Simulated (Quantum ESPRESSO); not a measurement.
Electronic-structure run of AgI (part 1 of 2)

The run: band-structure run of AgI (P6₃mc, 4 atoms in the cell). Method and program: Kohn-Sham DFT of a periodic cell, PBEsol, spin-orbit coupling, PseudoDojo 0.4 FR PBEsol standard, no spin polarisation (Quantum ESPRESSO 7.5).

The structure derives from an entry of the Crystallography Open Database.

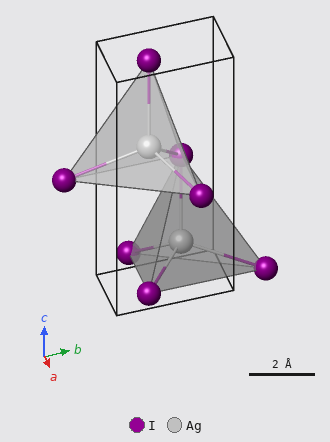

The structure as given in the input (polyhedral view of the cell of the calculation, seen at an oblique angle; polyhedra are completed across the faces of the cell). An atom can appear more than once, as a periodic image.

Input file:
```
&CONTROL
  calculation = 'scf'
  prefix = 'pwscf'
  outdir = './tmp'
  pseudo_dir = './pseudo'
  tprnfor = .true.
  tstress = .true.
  disk_io = 'low'
/
&SYSTEM
  ibrav = 0
  nat = 4
  ntyp = 2
  ecutwfc = 82
  nbnd = 72
  occupations = 'smearing'
  smearing = 'fd'
  degauss = 0.00367493
  noncolin = .true.
  lspinorb = .true.
/
&ELECTRONS
  conv_thr = 8d-10
  electron_maxstep = 120
  mixing_beta = 0.5
/
ATOMIC_SPECIES
I    126.9045 I.upf
Ag   107.8682 Ag.upf
CELL_PARAMETERS angstrom
   4.5900000000    0.0000000000    0.0000000000
  -2.2950000000    3.9750566034    0.0000000000
   0.0000000000    0.0000000000    7.5200000000
ATOMIC_POSITIONS angstrom
I     -0.0000000002    2.6500377357    3.7600000000
I      2.2950000002    1.3250188677    0.0000000000
Ag    -0.0000000002    2.6500377357    0.9776000000
Ag     2.2950000002    1.3250188677    4.7376000000
K_POINTS automatic
6 6 3 0 0 0
```

File bands.in:
```
&CONTROL
  calculation = 'bands'
  prefix = 'pwscf'
  outdir = './tmp'
  pseudo_dir = './pseudo'
  disk_io = 'low'
  verbosity = 'high'
/
&SYSTEM
  ibrav = 0
  nat = 4
  ntyp = 2
  ecutwfc = 82
  nbnd = 72
  occupations = 'smearing'
  smearing = 'fd'
  degauss = 0.00367493
  noncolin = .true.
  lspinorb = .true.
/
&ELECTRONS
  conv_thr = 1d-08
  electron_maxstep = 120
  mixing_beta = 0.5
  diago_full_acc = .true.
/
ATOMIC_SPECIES
I    126.9045 I.upf
Ag   107.8682 Ag.upf
CELL_PARAMETERS angstrom
   4.5900000000    0.0000000000    0.0000000000
  -2.2950000000    3.9750566034    0.0000000000
   0.0000000000    0.0000000000    7.5200000000
ATOMIC_POSITIONS angstrom
I     -0.0000000002    2.6500377357    3.7600000000
I      2.2950000002    1.3250188677    0.0000000000
Ag    -0.0000000002    2.6500377357    0.9776000000
Ag     2.2950000002    1.3250188677    4.7376000000
K_POINTS crystal
60
 0.0000000000  0.0000000000  0.0000000000 1
 0.0625000000  0.0000000000  0.0000000000 1
 0.1250000000  0.0000000000  0.0000000000 1
 0.1875000000  0.0000000000  0.0000000000 1
 0.2500000000  0.0000000000  0.0000000000 1
 0.3125000000  0.0000000000  0.0000000000 1
 0.3750000000  0.0000000000  0.0000000000 1
 0.4375000000  0.0000000000  0.0000000000 1
 0.5000000000  0.0000000000  0.0000000000 1
 0.4583333333  0.0833333333  0.0000000000 1
 0.4166666667  0.1666666667  0.0000000000 1
 0.3750000000  0.2500000000  0.0000000000 1
 0.3333333333  0.3333333333  0.0000000000 1
 0.2962962963  0.2962962963  0.0000000000 1
 0.2592592593  0.2592592593  0.0000000000 1
 0.2222222222  0.2222222222  0.0000000000 1
 0.1851851852  0.1851851852  0.0000000000 1
 0.1481481481  0.1481481481  0.0000000000 1
 0.1111111111  0.1111111111  0.0000000000 1
 0.0740740741  0.0740740741  0.0000000000 1
 0.0370370370  0.0370370370  0.0000000000 1
 0.0000000000  0.0000000000  0.0000000000 1
 0.0000000000  0.0000000000  0.1250000000 1
 0.0000000000  0.0000000000  0.2500000000 1
 0.0000000000  0.0000000000  0.3750000000 1
 0.0000000000  0.0000000000  0.5000000000 1
 0.0625000000  0.0000000000  0.5000000000 1
 0.1250000000  0.0000000000  0.5000000000 1
 0.1875000000  0.0000000000  0.5000000000 1
 0.2500000000  0.0000000000  0.5000000000 1
 0.3125000000  0.0000000000  0.5000000000 1
 0.3750000000  0.0000000000  0.5000000000 1
 0.4375000000  0.0000000000  0.5000000000 1
 0.5000000000  0.0000000000  0.5000000000 1
 0.4666666667  0.0666666667  0.5000000000 1
 0.4333333333  0.1333333333  0.5000000000 1
 0.4000000000  0.2000000000  0.5000000000 1
 0.3666666667  0.2666666667  0.5000000000 1
 0.3333333333  0.3333333333  0.5000000000 1
 0.3000000000  0.3000000000  0.5000000000 1
 0.2666666667  0.2666666667  0.5000000000 1
 0.2333333333  0.2333333333  0.5000000000 1
 0.2000000000  0.2000000000  0.5000000000 1
 0.1666666667  0.1666666667  0.5000000000 1
 0.1333333333  0.1333333333  0.5000000000 1
 0.1000000000  0.1000000000  0.5000000000 1
 0.0666666667  0.0666666667  0.5000000000 1
 0.0333333333  0.0333333333  0.5000000000 1
 0.0000000000  0.0000000000  0.5000000000 1
 0.5000000000  0.0000000000  0.5000000000 1
 0.5000000000  0.0000000000  0.4000000000 1
 0.5000000000  0.0000000000  0.3000000000 1
 0.5000000000  0.0000000000  0.2000000000 1
 0.5000000000  0.0000000000  0.1000000000 1
 0.5000000000  0.0000000000  0.0000000000 1
 0.3333333333  0.3333333333  0.0000000000 1
 0.3333333333  0.3333333333  0.1250000000 1
 0.3333333333  0.3333333333  0.2500000000 1
 0.3333333333  0.3333333333  0.3750000000 1
 0.3333333333  0.3333333333  0.5000000000 1
```

Hardware: 1 thread of INTEL XEON PLATINUM @ 2.10GHz (Emerald Rapids), 24 GiB of memory available, shared host.

Command:
```bash
OMP_NUM_THREADS=1 pw.x -in pw.in > pw.out
OMP_NUM_THREADS=1 pw.x -in bands.in > bands.out
```

Log:
```
This program is part of the open-source Quantum ESPRESSO suite
     for quantum simulation of materials; please cite
         "P. Giannozzi et al., J. Phys.:Condens. Matter 21 395502 (2009);
         "P. Giannozzi et al., J. Phys.:Condens. Matter 29 465901 (2017);
         "P. Giannozzi et al., J. Chem. Phys. 152 154105 (2020);
          URL
     in publications or presentations arising from this work. More details at

     Message from routine setup:
     using ibrav=0 with symmetry is DISCOURAGED, use correct ibrav instead

     G-vector sticks info
     --------------------
     sticks:   dense  smooth     PW     G-vecs:    dense   smooth      PW
     Sum        1687    1687    475                92775    92775   13609

     Using Slab Decomposition

     bravais-lattice index     =            0
     lattice parameter (alat)  =       8.6738  a.u.
     unit-cell volume          =     925.9136 (a.u.)^3
     number of atoms/cell      =            4
     number of atomic types    =            2
     number of electrons       =        52.00
     number of Kohn-Sham states=           72
     kinetic-energy cutoff     =      82.0000  Ry
     charge density cutoff     =     328.0000  Ry
     scf convergence threshold =      8.0E-10
     mixing beta               =       0.5000
     number of iterations used =            8  plain     mixing
     Exchange-correlation= PBESOL
                           (   1   4  10   8   0   0   0)
     Non magnetic calculation with spin-orbit

     celldm(1)=   8.673843  celldm(2)=   0.000000  celldm(3)=   0.000000
     celldm(4)=   0.000000  celldm(5)=   0.000000  celldm(6)=   0.000000

     crystal axes: (cart. coord. in units of alat)
               a(1) = (   1.000000   0.000000   0.000000 )
               a(2) = (  -0.500000   0.866025   0.000000 )
               a(3) = (   0.000000   0.000000   1.638344 )

     reciprocal axes: (cart. coord. in units 2 pi/alat)
               b(1) = (  1.000000  0.577350 -0.000000 )
               b(2) = (  0.000000  1.154701  0.000000 )
               b(3) = (  0.000000 -0.000000  0.610372 )

     PseudoPot. # 1 for I  read from file:
     I.upf
     Pseudo is Norm-conserving + core correction, Zval =  7.0
     Generated using ONCVPSP code by D. R. Hamann
     Using radial grid of 1210 points, 10 beta functions with:
                l(1) =   0
                l(2) =   0
                l(3) =   1
                l(4) =   1
                l(5) =   1
                l(6) =   1
                l(7) =   2
                l(8) =   2
                l(9) =   2
               l(10) =   2

     PseudoPot. # 2 for Ag read from file:
     Ag.upf
     Pseudo is Norm-conserving + core correction, Zval = 19.0
     Generated using ONCVPSP code by D. R. Hamann
     Using radial grid of 1538 points, 10 beta functions with:
                l(1) =   0
                l(2) =   0
                l(3) =   1
                l(4) =   1
                l(5) =   1
                l(6) =   1
                l(7) =   2
                l(8) =   2
                l(9) =   2
               l(10) =   2

     atomic species   valence    mass     pseudopotential
     I                 7.00   126.90450     I ( 1.00)
     Ag               19.00   107.86820     Ag( 1.00)

     12 Sym. Ops. (no inversion) found ( 6 have fractional translation)

   Cartesian axes

     site n.     atom                  positions (alat units)
         1        I      tau(   1) = (  -0.0000000   0.5773503   0.8191721  )
         2        I      tau(   2) = (   0.5000000   0.2886751   0.0000000  )
         3        Ag     tau(   3) = (  -0.0000000   0.5773503   0.2129847  )
         4        Ag     tau(   4) = (   0.5000000   0.2886751   1.0321569  )

     number of k points=    14  Fermi-Dirac smearing, width (Ry)=  0.0037
                       cart. coord. in units 2pi/alat
        k(    1) = (   0.0000000   0.0000000   0.0000000), wk =   0.0092593
        k(    2) = (   0.0000000   0.0000000   0.2034574), wk =   0.0185185
        k(    3) = (   0.0000000   0.1924501   0.0000000), wk =   0.0555556
        k(    4) = (   0.0000000   0.1924501   0.2034574), wk =   0.1111111
        k(    5) = (   0.0000000   0.3849002   0.0000000), wk =   0.0555556
        k(    6) = (   0.0000000   0.3849002   0.2034574), wk =   0.1111111
        k(    7) = (   0.0000000  -0.5773503   0.0000000), wk =   0.0277778
        k(    8) = (   0.0000000  -0.5773503   0.2034574), wk =   0.0555556
        k(    9) = (   0.1666667   0.2886751   0.0000000), wk =   0.0555556
        k(   10) = (   0.1666667   0.2886751   0.2034574), wk =   0.1111111
        k(   11) = (   0.1666667   0.4811252   0.0000000), wk =   0.1111111
        k(   12) = (   0.1666667   0.4811252   0.2034574), wk =   0.2222222
        k(   13) = (   0.3333333   0.5773503   0.0000000), wk =   0.0185185
        k(   14) = (   0.3333333   0.5773503   0.2034574), wk =   0.0370370

     Dense  grid:    92775 G-vectors     FFT dimensions: (  50,  50,  90)

     Initial potential from superposition of free atoms

     starting charge      51.9990, renormalised to      52.0000
     Starting wfcs are   56 randomized atomic wfcs +   16 random wfcs

     Self-consistent Calculation

     iteration #  1     ecut=    82.00 Ry     beta= 0.50
     Davidson diagonalization with overlap
     ethr =  1.00E-02,  avg # of iterations =  5.2

     Threshold (ethr) on eigenvalues was too large:
     Diagonalizing with lowered threshold

     Davidson diagonalization with overlap
     ethr =  9.01E-05,  avg # of iterations =  4.6

     total energy              =    -671.41102583 Ry
     estimated scf accuracy    <       0.05098137 Ry

     iteration #  2     ecut=    82.00 Ry     beta= 0.50
     Davidson diagonalization with overlap
     ethr =  9.80E-05,  avg # of iterations =  2.0

     total energy              =    -671.42564992 Ry
     estimated scf accuracy    <       0.01503141 Ry

     iteration #  3     ecut=    82.00 Ry     beta= 0.50
     Davidson diagonalization with overlap
     ethr =  2.89E-05,  avg # of iterations =  2.0

     total energy              =    -671.42806264 Ry
     estimated scf accuracy    <       0.00080619 Ry

     iteration #  4     ecut=    82.00 Ry     beta= 0.50
     Davidson diagonalization with overlap
     ethr =  1.55E-06,  avg # of iterations =  6.3

     total energy              =    -671.42811247 Ry
     estimated scf accuracy    <       0.00004385 Ry

     iteration #  5     ecut=    82.00 Ry     beta= 0.50
     Davidson diagonalization with overlap
     ethr =  8.43E-08,  avg # of iterations =  2.0

     total energy              =    -671.42812518 Ry
     estimated scf accuracy    <       0.00000287 Ry

     iteration #  6     ecut=    82.00 Ry     beta= 0.50
     Davidson diagonalization with overlap
     ethr =  5.52E-09,  avg # of iterations =  2.0

     total energy              =    -671.42812586 Ry
     estimated scf accuracy    <       0.00000008 Ry

     iteration #  7     ecut=    82.00 Ry     beta= 0.50
     Davidson diagonalization with overlap
     ethr =  1.63E-10,  avg # of iterations =  2.0

     total energy              =    -671.42812588 Ry
     estimated scf accuracy    <          3.5E-09 Ry

     iteration #  8     ecut=    82.00 Ry     beta= 0.50
     Davidson diagonalization with overlap
     ethr =  6.69E-12,  avg # of iterations =  2.4

     total energy              =    -671.42812588 Ry
     estimated scf accuracy    <          4.7E-09 Ry

     iteration #  9     ecut=    82.00 Ry     beta= 0.50
     Davidson diagonalization with overlap
     ethr =  6.69E-12,  avg # of iterations =  2.0

     total energy              =    -671.42812588 Ry
     estimated scf accuracy    <          1.5E-09 Ry

     iteration # 10     ecut=    82.00 Ry     beta= 0.50
     Davidson diagonalization with overlap
     ethr =  2.96E-12,  avg # of iterations =  2.0

     End of self-consistent calculation

          k = 0.0000 0.0000 0.0000 ( 11597 PWs)   bands (ev):

   -84.9592 -84.9592 -84.9592 -84.9592 -52.0478 -52.0478 -52.0477 -52.0477
   -46.9390 -46.9390 -46.9387 -46.9387 -46.9341 -46.9341 -46.9341 -46.9341
    -7.3480  -7.3480  -7.0501  -7.0501   1.0838   1.0838   1.1293   1.1293
     1.2518   1.2518   1.2831   1.2831   1.4131   1.4131   1.5815   1.5815
     2.1953   2.1953   2.3818   2.3818   2.4100   2.4100   2.6046   2.6046
     2.7364   2.7364   4.5784   4.5784   4.9056   4.9056   5.0522   5.0522
     5.6838   5.6838   5.7175   5.7175   6.7216   6.7216   8.0689   8.0689
    11.0425  11.0425  11.2832  11.2832  11.3834  11.3834  12.0320  12.0320
    12.2104  12.2104  12.7148  12.7148  14.1349  14.1365  14.1509  14.1513

          k = 0.0000 0.0000 0.2035 ( 11657 PWs)   bands (ev):

   -84.9592 -84.9592 -84.9592 -84.9592 -52.0478 -52.0478 -52.0477 -52.0477
   -46.9389 -46.9389 -46.9388 -46.9388 -46.9341 -46.9341 -46.9341 -46.9341
    -7.2762  -7.2762  -7.1274  -7.1274   1.0344   1.0344   1.0746   1.0746
     1.2887   1.2887   1.3091   1.3091   1.3735   1.3735   1.4258   1.4258
     2.3702   2.3702   2.4147   2.4147   2.4394   2.4394   2.5498   2.5498
     3.2331   3.2331   4.3977   4.3977   4.7409   4.7409   5.1030   5.1030
     5.1278   5.1278   5.5072   5.5072   7.7100   7.7100   8.1288   8.1288
    10.8680  10.8680  11.2568  11.2568  11.4034  11.4034  11.6570  11.6570
    11.7102  11.7102  11.8398  11.8398  14.3896  14.3896  14.8209  14.8212
```

The PBEsol band structure with spin-orbit coupling behind this (4 atoms in its input) took 18 min (wall time) on one thread of Intel Xeon Platinum 8581C (Emerald Rapids). The machine was shared with other jobs.
